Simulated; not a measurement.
Input

```
crystal:
  lattice:
    - [0.0, 2.2015871043, 2.2015871043]
    - [2.2015871043, 0.0, 2.2015871043]
    - [2.2015871043, 2.2015871043, 0.0]
  atoms:
    - { symbol: Al, position: [0.0029474915, -0.0029474915, -0.0029474915] }
    - { symbol: "N", position: [0.7443222778, 0.7556777222, 0.7556777222] }
basis:
  ecutwfc: 420
kpoints:
  mp_grid: { grid: [10, 10, 10] }
hamiltonian:
  xc: pbe
scf:
  occupations: { method: gaussian, width: 0.05 }
output:
  forces: true
  stress: true
  eigenvalues: true
  write_density: true
  write_potential: true
  elf: true
  volumetric_format: npy
```

Launched as:

```sh
dft run input.yaml --threads 2 --pin off --max-ram 5120MiB --backend cpu --events-out ev --progress --plain --runs-dir out
```

Below, planes, directions and counts refer to the conventional cell (a = 3.11 Å, b = 3.11 Å, c = 4.40 Å, α = 90.00°, β = 90.00°, γ = 90.00°).

Space group Imm2; a cell that goes back to a database of computed crystals (as listed there, or changed since), not necessarily the ambient phase; not relaxed (largest force 0.5 eV/Å).

Method: DFT PBE, scalar-relativistic, plane waves, PAW.

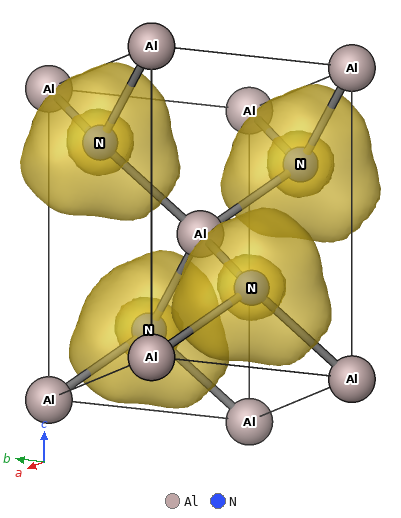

AlN. Isosurface of the electron localisation function at 0.7 (yellow), seen at an oblique angle. Only the valence region is drawn (cores and ρ < 0.01 e/Å³ removed). Sticks mark near contacts.

**What do the ELF domains correspond to?**

At this value the surface marks out two regions on N in which the atom's valence shell and bonds are merged, counted in one cell of 4 atoms. Any copies at cell faces, edges or corners count once. Along the contacts the grid gives the following. Al–N (1.88 Å): the ELF peaks at about 0.90 in the valence shell of N, 0.8 Å from its nucleus, and is about 0.85 at the midpoint. Al–N (1.93 Å): the ELF peaks at about 0.90 in the valence shell of N, 0.8 Å from its nucleus, and is about 0.85 at the midpoint.

**Does the calculation make it a metal, or give it a gap?**

It is gapped, with a Kohn–Sham gap of 3.2 eV on the k-point mesh (the band edges may lie off the mesh, which would make the gap smaller).

Time and hardware: the PBE single point behind this (2 atoms in its input) needed 1.6 s (wall time) on 2 threads of Intel Xeon Platinum 8488C (Sapphire Rapids), with a peak memory of 0.39 GiB. The host was shared, so the time is rough. The program was a development build.
